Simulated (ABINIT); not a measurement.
# Run report: MgS, geometry relaxation (part 2 of 2)

Continued. System: MgS (2 atoms in the cell). Method: Kohn-Sham DFT of a periodic cell, PBE, PseudoDojo NC SR PBE v0.5 standard, no spin polarisation (ABINIT 10.8.3); cutoff 1142.88 eV, 7×7×7 k-mesh, fermi-dirac of 0.05 eV. The structure derives from an entry of the Crystallography Open Database.

Geometry of the input (Å; fractional positions):
```
0.0000  2.6016  2.6016
2.6016  0.0000  2.6016
2.6016  2.6016  0.0000
S  0.5000  0.5000  0.5000
Mg 0.0000  0.0000  0.0000
```

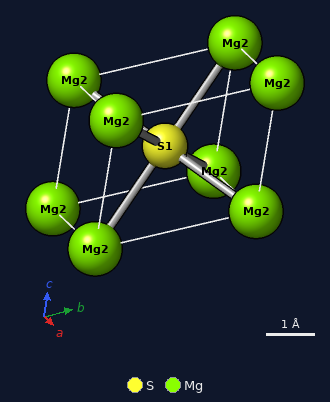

**Figure 1.** The geometry at step 2 of the log (ball-and-stick view of the cell of the calculation, seen slightly off an axis; atoms are numbered from 1 in the order of the input).

### The program's output, continued
```
--- !ResultsGS
iteration_state: {dtset: 1, itime: 2, icycle: 1, }
comment   : Summary of ground state results
lattice_vectors:
- [  0.0000000,   4.9226011,   4.9226011, ]
- [  4.9226011,   0.0000000,   4.9226011, ]
- [  4.9226011,   4.9226011,   0.0000000, ]
lattice_lengths: [   6.96161,    6.96161,    6.96161, ]
lattice_angles: [ 60.000,  60.000,  60.000, ] # degrees, (23, 13, 12)
lattice_volume:   2.3856895E+02
convergence: {deltae:  3.965E-12, res2:  9.518E-14, residm:  1.851E-05, diffor: null, }
etotal    :  -7.05053623E+01
entropy   :   0.00000000E+00
fermie    :   2.05098389E-01
cartesian_stress_tensor: # hartree/bohr^3
- [ -3.19209982E-05,   0.00000000E+00,   0.00000000E+00, ]
- [  0.00000000E+00,  -3.19209982E-05,   0.00000000E+00, ]
- [  0.00000000E+00,   0.00000000E+00,  -3.19209982E-05, ]
pressure_GPa:   9.3915E-01
xred      :
- [  5.0000E-01,   5.0000E-01,   5.0000E-01,  S]
- [  0.0000E+00,   0.0000E+00,   0.0000E+00, Mg]
cartesian_forces: # hartree/bohr
- [ -0.00000000E+00,  -0.00000000E+00,  -0.00000000E+00, ]
- [ -0.00000000E+00,  -0.00000000E+00,  -0.00000000E+00, ]
force_length_stats: {min:   0.00000000E+00, max:   0.00000000E+00, mean:   0.00000000E+00, }
...

 Integrated electronic density in atomic spheres:
 ------------------------------------------------
 Atom  Sphere_radius  Integrated_density
    1        2.00000          3.98964634
    2        2.00000          8.26773107

---OUTPUT-----------------------------------------------------------------------

 Cartesian coordinates (xcart) [bohr]
  4.92260107436811E+00  4.92260107436811E+00  4.92260107436811E+00
  0.00000000000000E+00  0.00000000000000E+00  0.00000000000000E+00
 Reduced coordinates (xred)
  5.00000000000000E-01  5.00000000000000E-01  5.00000000000000E-01
  0.00000000000000E+00  0.00000000000000E+00  0.00000000000000E+00
 Cartesian forces (fcart) [Ha/bohr]; max,rms= 0.00000E+00 0.00000E+00 (free atoms)
 -0.00000000000000E+00 -0.00000000000000E+00 -0.00000000000000E+00
 -0.00000000000000E+00 -0.00000000000000E+00 -0.00000000000000E+00
 Gradient of E wrt nuclear positions in reduced coordinates (gred)
  0.00000000000000E+00  0.00000000000000E+00  0.00000000000000E+00
  0.00000000000000E+00  0.00000000000000E+00  0.00000000000000E+00
 Scale of Primitive Cell (acell) [bohr]
  6.96160920152375E+00  6.96160920152375E+00  6.96160920152374E+00
 Real space primitive translations (rprimd) [bohr]
  0.00000000000000E+00  4.92260107436811E+00  4.92260107436811E+00
  4.92260107436811E+00  0.00000000000000E+00  4.92260107436811E+00
  4.92260107436811E+00  4.92260107436811E+00  0.00000000000000E+00
 Unitary Cell Volume (ucvol) [Bohr^3]=  2.38568951634854E+02
 Angles (23,13,12)= [degrees]
  6.00000000000000E+01  6.00000000000000E+01  6.00000000000000E+01
 Lengths [Bohr]
  6.96160920152375E+00  6.96160920152374E+00  6.96160920152374E+00
 Stress tensor in cartesian coordinates (strten) [Ha/bohr^3]
 -3.19209982342448E-05  0.00000000000000E+00  0.00000000000000E+00
  0.00000000000000E+00 -3.19209982342465E-05  0.00000000000000E+00
  0.00000000000000E+00  0.00000000000000E+00 -3.19209982342491E-05
 Total energy (etotal) [Ha]= -7.05053622708224E+01

 Difference of energy with previous step (new-old):
           Absolute (Ha)=-3.32359E-05
           Relative     =-4.71396E-07

--- Iteration: ( 3/50) Internal Cycle: (1/1)
--------------------------------------------------------------------------------

---SELF-CONSISTENT-FIELD CONVERGENCE--------------------------------------------

--- !BeginCycle
iteration_state: {dtset: 1, itime: 3, icycle: 1, }
solver: {iscf: 7, nstep: 80, nline: 4, wfoptalg: 0, }
tolerances: {tolvrs: 1.00E-12, }
...

     iter   Etot(hartree)      deltaE(h)  residm     vres2
 ETOT  1  -70.504485773447    -7.050E+01 1.810E-05 1.647E+01
 ETOT  2  -70.505359249281    -8.735E-04 3.643E-06 5.554E-01
 ETOT  3  -70.505401498965    -4.225E-05 4.793E-06 1.265E-01
 ETOT  4  -70.505409137792    -7.639E-06 1.134E-06 2.306E-03
 ETOT  5  -70.505409319261    -1.815E-07 3.670E-07 1.431E-05
 ETOT  6  -70.505409319978    -7.176E-10 7.800E-07 1.507E-06
 ETOT  7  -70.505409320091    -1.121E-10 1.982E-07 9.704E-09
 ETOT  8  -70.505409320093    -2.075E-12 3.945E-07 6.673E-10
 ETOT  9  -70.505409320096    -3.340E-12 1.084E-07 1.099E-12
 ETOT 10  -70.505409320088     7.546E-12 2.109E-07 4.672E-15

 At SCF step   10       vres2   =  4.67E-15 < tolvrs=  1.00E-12 =>converged.

 Cartesian components of stress tensor (hartree/bohr^3)
  sigma(1 1)= -7.65155454E-07  sigma(3 2)=  0.00000000E+00
  sigma(2 2)= -7.65155454E-07  sigma(3 1)=  0.00000000E+00
  sigma(3 3)= -7.65155454E-07  sigma(2 1)=  0.00000000E+00

--- !ResultsGS
iteration_state: {dtset: 1, itime: 3, icycle: 1, }
comment   : Summary of ground state results
lattice_vectors:
- [  0.0000000,   4.9425288,   4.9425288, ]
- [  4.9425288,   0.0000000,   4.9425288, ]
- [  4.9425288,   4.9425288,   0.0000000, ]
lattice_lengths: [   6.98979,    6.98979,    6.98979, ]
lattice_angles: [ 60.000,  60.000,  60.000, ] # degrees, (23, 13, 12)
lattice_volume:   2.4147803E+02
convergence: {deltae:  7.546E-12, res2:  4.672E-15, residm:  2.109E-07, diffor: null, }
etotal    :  -7.05054093E+01
entropy   :   0.00000000E+00
fermie    :   1.99687057E-01
cartesian_stress_tensor: # hartree/bohr^3
- [ -7.65155454E-07,   0.00000000E+00,   0.00000000E+00, ]
- [  0.00000000E+00,  -7.65155454E-07,   0.00000000E+00, ]
- [  0.00000000E+00,   0.00000000E+00,  -7.65155454E-07, ]
pressure_GPa:   2.2512E-02
xred      :
- [  5.0000E-01,   5.0000E-01,   5.0000E-01,  S]
- [  0.0000E+00,   0.0000E+00,   0.0000E+00, Mg]
cartesian_forces: # hartree/bohr
- [ -0.00000000E+00,  -0.00000000E+00,  -0.00000000E+00, ]
- [ -0.00000000E+00,  -0.00000000E+00,  -0.00000000E+00, ]
force_length_stats: {min:   0.00000000E+00, max:   0.00000000E+00, mean:   0.00000000E+00, }
...

 Integrated electronic density in atomic spheres:
 ------------------------------------------------
 Atom  Sphere_radius  Integrated_density
    1        2.00000          3.98946220
    2        2.00000          8.25863993

---OUTPUT-----------------------------------------------------------------------

 Cartesian coordinates (xcart) [bohr]
  4.94252882791516E+00  4.94252882791516E+00  4.94252882791516E+00
  0.00000000000000E+00  0.00000000000000E+00  0.00000000000000E+00
 Reduced coordinates (xred)
  5.00000000000000E-01  5.00000000000000E-01  5.00000000000000E-01
  0.00000000000000E+00  0.00000000000000E+00  0.00000000000000E+00
 Cartesian forces (fcart) [Ha/bohr]; max,rms= 0.00000E+00 0.00000E+00 (free atoms)
 -0.00000000000000E+00 -0.00000000000000E+00 -0.00000000000000E+00
 -0.00000000000000E+00 -0.00000000000000E+00 -0.00000000000000E+00
 Gradient of E wrt nuclear positions in reduced coordinates (gred)
  0.00000000000000E+00  0.00000000000000E+00  0.00000000000000E+00
  0.00000000000000E+00  0.00000000000000E+00  0.00000000000000E+00
 Scale of Primitive Cell (acell) [bohr]
  6.98979130085762E+00  6.98979130085762E+00  6.98979130085762E+00
 Real space primitive translations (rprimd) [bohr]
  0.00000000000000E+00  4.94252882791517E+00  4.94252882791517E+00
  4.94252882791516E+00  0.00000000000000E+00  4.94252882791516E+00
  4.94252882791516E+00  4.94252882791516E+00  0.00000000000000E+00
 Unitary Cell Volume (ucvol) [Bohr^3]=  2.41478032608736E+02
 Angles (23,13,12)= [degrees]
  6.00000000000000E+01  6.00000000000000E+01  6.00000000000000E+01
 Lengths [Bohr]
  6.98979130085762E+00  6.98979130085762E+00  6.98979130085762E+00
 Stress tensor in cartesian coordinates (strten) [Ha/bohr^3]
 -7.65155454365320E-07  0.00000000000000E+00  0.00000000000000E+00
  0.00000000000000E+00 -7.65155454367922E-07  0.00000000000000E+00
  0.00000000000000E+00  0.00000000000000E+00 -7.65155454367922E-07
 Total energy (etotal) [Ha]= -7.05054093200884E+01

 Difference of energy with previous step (new-old):
           Absolute (Ha)=-4.70493E-05
           Relative     =-6.67314E-07

--- Iteration: ( 4/50) Internal Cycle: (1/1)
--------------------------------------------------------------------------------

---SELF-CONSISTENT-FIELD CONVERGENCE--------------------------------------------

--- !BeginCycle
iteration_state: {dtset: 1, itime: 4, icycle: 1, }
solver: {iscf: 7, nstep: 80, nline: 4, wfoptalg: 0, }
tolerances: {tolvrs: 1.00E-12, }
...

     iter   Etot(hartree)      deltaE(h)  residm     vres2
 ETOT  1  -70.505408784457    -7.051E+01 7.972E-07 1.006E-02
 ETOT  2  -70.505409317934    -5.335E-07 6.321E-08 3.387E-04
 ETOT  3  -70.505409343583    -2.565E-08 1.894E-08 7.743E-05
 ETOT  4  -70.505409348221    -4.638E-09 2.926E-08 1.404E-06
 ETOT  5  -70.505409348328    -1.068E-10 1.039E-08 8.192E-09
 ETOT  6  -70.505409348331    -3.681E-12 1.666E-08 8.424E-10
 ETOT  7  -70.505409348334    -3.084E-12 5.852E-09 6.703E-12
 ETOT  8  -70.505409348328     6.850E-12 9.005E-09 1.445E-13

 At SCF step    8       vres2   =  1.44E-13 < tolvrs=  1.00E-12 =>converged.

 Cartesian components of stress tensor (hartree/bohr^3)
  sigma(1 1)= -1.10445002E-08  sigma(3 2)=  0.00000000E+00
  sigma(2 2)= -1.10445002E-08  sigma(3 1)=  0.00000000E+00
  sigma(3 3)= -1.10445002E-08  sigma(2 1)=  0.00000000E+00

--- !ResultsGS
iteration_state: {dtset: 1, itime: 4, icycle: 1, }
comment   : Summary of ground state results
lattice_vectors:
- [  0.0000000,   4.9430243,   4.9430243, ]
- [  4.9430243,   0.0000000,   4.9430243, ]
- [  4.9430243,   4.9430243,   0.0000000, ]
lattice_lengths: [   6.99049,    6.99049,    6.99049, ]
lattice_angles: [ 60.000,  60.000,  60.000, ] # degrees, (23, 13, 12)
lattice_volume:   2.4155067E+02
convergence: {deltae:  6.850E-12, res2:  1.445E-13, residm:  9.005E-09, diffor: null, }
etotal    :  -7.05054093E+01
entropy   :   0.00000000E+00
fermie    :   1.99554867E-01
cartesian_stress_tensor: # hartree/bohr^3
- [ -1.10445002E-08,   0.00000000E+00,   0.00000000E+00, ]
- [  0.00000000E+00,  -1.10445002E-08,   0.00000000E+00, ]
- [  0.00000000E+00,   0.00000000E+00,  -1.10445002E-08, ]
pressure_GPa:   3.2494E-04
xred      :
- [  5.0000E-01,   5.0000E-01,   5.0000E-01,  S]
- [  0.0000E+00,   0.0000E+00,   0.0000E+00, Mg]
cartesian_forces: # hartree/bohr
- [ -0.00000000E+00,  -0.00000000E+00,  -0.00000000E+00, ]
- [ -0.00000000E+00,  -0.00000000E+00,  -0.00000000E+00, ]
force_length_stats: {min:   0.00000000E+00, max:   0.00000000E+00, mean:   0.00000000E+00, }
...

 Integrated electronic density in atomic spheres:
 ------------------------------------------------
 Atom  Sphere_radius  Integrated_density
    1        2.00000          3.98999399
    2        2.00000          8.25867579

---OUTPUT-----------------------------------------------------------------------

 Cartesian coordinates (xcart) [bohr]
  4.94302434918662E+00  4.94302434918662E+00  4.94302434918662E+00
  0.00000000000000E+00  0.00000000000000E+00  0.00000000000000E+00
 Reduced coordinates (xred)
  5.00000000000000E-01  5.00000000000000E-01  5.00000000000000E-01
  0.00000000000000E+00  0.00000000000000E+00  0.00000000000000E+00
 Cartesian forces (fcart) [Ha/bohr]; max,rms= 0.00000E+00 0.00000E+00 (free atoms)
 -0.00000000000000E+00 -0.00000000000000E+00 -0.00000000000000E+00
 -0.00000000000000E+00 -0.00000000000000E+00 -0.00000000000000E+00
 Gradient of E wrt nuclear positions in reduced coordinates (gred)
  0.00000000000000E+00  0.00000000000000E+00  0.00000000000000E+00
  0.00000000000000E+00  0.00000000000000E+00  0.00000000000000E+00
 Scale of Primitive Cell (acell) [bohr]
  6.99049207376016E+00  6.99049207376016E+00  6.99049207376016E+00
 Real space primitive translations (rprimd) [bohr]
  0.00000000000000E+00  4.94302434918662E+00  4.94302434918662E+00
  4.94302434918662E+00  0.00000000000000E+00  4.94302434918662E+00
  4.94302434918662E+00  4.94302434918662E+00  0.00000000000000E+00
 Unitary Cell Volume (ucvol) [Bohr^3]=  2.41550669210021E+02
 Angles (23,13,12)= [degrees]
  6.00000000000000E+01  6.00000000000000E+01  6.00000000000000E+01
 Lengths [Bohr]
  6.99049207376016E+00  6.99049207376016E+00  6.99049207376016E+00
 Stress tensor in cartesian coordinates (strten) [Ha/bohr^3]
 -1.10445002293041E-08  0.00000000000000E+00  0.00000000000000E+00
  0.00000000000000E+00 -1.10445002293041E-08  0.00000000000000E+00
  0.00000000000000E+00  0.00000000000000E+00 -1.10445002275694E-08
 Total energy (etotal) [Ha]= -7.05054093483276E+01

 Difference of energy with previous step (new-old):
           Absolute (Ha)=-2.82392E-08
           Relative     =-4.00525E-10

 At Broyd/MD step   4, gradients are converged :
  max grad (force/stress) = 1.1045E-06 < tolmxf= 2.0000E-05 ha/bohr (free atoms)

================================================================================

 ----iterations are completed or convergence reached----

 Mean square residual over all n,k,spin=   37.520E-12; max=  90.047E-10
 reduced coordinates (array xred) for    2 atoms
       0.500000000000      0.500000000000      0.500000000000
       0.000000000000      0.000000000000      0.000000000000
 rms dE/dt=  0.0000E+00; max dE/dt=  0.0000E+00; dE/dt below (all hartree)
    1       0.000000000000      0.000000000000      0.000000000000
    2       0.000000000000      0.000000000000      0.000000000000

 cartesian coordinates (angstrom) at end:
    1      2.61573583675365     2.61573583675365     2.61573583675365
    2      0.00000000000000     0.00000000000000     0.00000000000000

 cartesian forces (hartree/bohr) at end:
    1     -0.00000000000000    -0.00000000000000    -0.00000000000000
    2     -0.00000000000000    -0.00000000000000    -0.00000000000000
 frms,max,avg= 0.0000000E+00 0.0000000E+00   0.000E+00  0.000E+00  0.000E+00 h/b

 cartesian forces (eV/Angstrom) at end:
    1     -0.00000000000000    -0.00000000000000    -0.00000000000000
    2     -0.00000000000000    -0.00000000000000    -0.00000000000000
 frms,max,avg= 0.0000000E+00 0.0000000E+00   0.000E+00  0.000E+00  0.000E+00 e/A
 length scales=  6.990492073760  6.990492073760  6.990492073760 bohr
              =  3.699209095922  3.699209095922  3.699209095922 angstroms
 Fermi (or HOMO) energy (hartree) =   0.19955   Average Vxc (hartree)=  -0.36157
 Eigenvalues (hartree) for nkpt=  20  k points:
 kpt#   1, nband= 12, wtk=  0.00292, kpt=  0.0000  0.0000  0.0000 (reduced coord)
  -2.59771   -1.37587   -1.37587   -1.37587   -0.31051    0.15153    0.15153    0.15153
   0.28332    0.44414    0.44414    0.44414
      occupation numbers for kpt#   1
   2.00000    2.00000    2.00000    2.00000    2.00000    2.00000    2.00000    2.00000
   0.00000    0.00000    0.00000    0.00000
 prteigrs : prtvol=0 or 1, do not print more k-points.

--- !EnergyTerms
iteration_state     : {dtset: 1, itime: 4, icycle: 1, }
comment             : Components of total free energy in Hartree
kinetic             :  3.78614528038489E+01
hartree             :  2.23102323315700E+01
xc                  : -1.11335439608451E+01
Ewald energy        : -3.81501857453571E+01
psp_core            :  1.21022881450791E+00
local_psp           : -6.60564237558673E+01
non_local_psp       : -1.65471698361849E+01
internal            : -7.05054093483276E+01
'-kT*entropy'       : -4.63520733341688E-15
total_energy        : -7.05054093483276E+01
total_energy_eV     : -1.91854992620834E+03
band_energy         : -1.35392657522144E+01
...

 Cartesian components of stress tensor (hartree/bohr^3)
  sigma(1 1)= -1.10445002E-08  sigma(3 2)=  0.00000000E+00
  sigma(2 2)= -1.10445002E-08  sigma(3 1)=  0.00000000E+00
  sigma(3 3)= -1.10445002E-08  sigma(2 1)=  0.00000000E+00

-Cartesian components of stress tensor (GPa)         [Pressure=  3.2494E-04 GPa]
- sigma(1 1)= -3.24940415E-04  sigma(3 2)=  0.00000000E+00
- sigma(2 2)= -3.24940415E-04  sigma(3 1)=  0.00000000E+00
- sigma(3 3)= -3.24940415E-04  sigma(2 1)=  0.00000000E+00

== END DATASET(S) ==============================================================
================================================================================

 -outvars: echo values of variables after computation  --------
            acell      6.9904920738E+00  6.9904920738E+00  6.9904920738E+00 Bohr
           etotal     -7.0505409348E+01
            fcart     -0.0000000000E+00 -0.0000000000E+00 -0.0000000000E+00
                      -0.0000000000E+00 -0.0000000000E+00 -0.0000000000E+00
            rprim      0.0000000000E+00  7.0710678119E-01  7.0710678119E-01
                       7.0710678119E-01  0.0000000000E+00  7.0710678119E-01
                       7.0710678119E-01  7.0710678119E-01  0.0000000000E+00
           strten     -1.1044500229E-08 -1.1044500229E-08 -1.1044500228E-08
                       0.0000000000E+00  0.0000000000E+00  0.0000000000E+00
           xangst      2.6157358368E+00  2.6157358368E+00  2.6157358368E+00
                       0.0000000000E+00  0.0000000000E+00  0.0000000000E+00
             xred      5.0000000000E-01  5.0000000000E-01  5.0000000000E-01
                       0.0000000000E+00  0.0000000000E+00  0.0000000000E+00
 Calculation completed.
```

### Trajectory as extended XYZ (Å, eV, eV/Å), 4 frames, from step=0 to step=3
```
2
Lattice="0.0000 2.6016 2.6016 2.6016 0.0000 2.6016 2.6016 2.6016 0.0000" Properties=species:S:1:pos:R:3:forces:R:3 step=0 energy=-1918.54774
S     2.6016    2.6016    2.6016    0.0000   0.0000   0.0000
Mg    0.0000    0.0000    0.0000    0.0000   0.0000   0.0000
2
Lattice="0.0000 2.6049 2.6049 2.6049 0.0000 2.6049 2.6049 2.6049 0.0000" Properties=species:S:1:pos:R:3:forces:R:3 step=1 energy=-1918.54865
S     2.6049    2.6049    2.6049    0.0000   0.0000   0.0000
Mg    0.0000    0.0000    0.0000    0.0000   0.0000   0.0000
2
Lattice="0.0000 2.6155 2.6155 2.6155 0.0000 2.6155 2.6155 2.6155 0.0000" Properties=species:S:1:pos:R:3:forces:R:3 step=2 energy=-1918.54993
S     2.6155    2.6155    2.6155    0.0000   0.0000   0.0000
Mg    0.0000    0.0000    0.0000    0.0000   0.0000   0.0000
2
Lattice="0.0000 2.6157 2.6157 2.6157 0.0000 2.6157 2.6157 2.6157 0.0000" Properties=species:S:1:pos:R:3:forces:R:3 step=3 energy=-1918.54993
S     2.6157    2.6157    2.6157    0.0000   0.0000   0.0000
Mg    0.0000    0.0000    0.0000    0.0000   0.0000   0.0000
```

### Summary

| quantity | value |
| --- | --- |
| outcome | converged |
| space group (tolerance 0.01 Å) | Fm-3m (225) |
| electrons treated | 16 |
| free energy | −1918.5499 eV |
| Fermi energy | 5.430 eV |
| gap on the k-point mesh | 2.96 eV |
| pressure | 0.00 GPa |
| final volume | 35.79 Å³ |
| largest force (length of the vector) at the end | under 0.001 eV/Å |
| final cell | a = 3.699 Å, b = 3.699 Å, c = 3.699 Å, α = 60.00°, β = 60.00°, γ = 60.00° |
| hardware | 1 thread of Arm Neoverse V1, 112 GiB of memory available, shared host |
| wall time | 1.8 min |
| peak memory | 0.1 GiB |
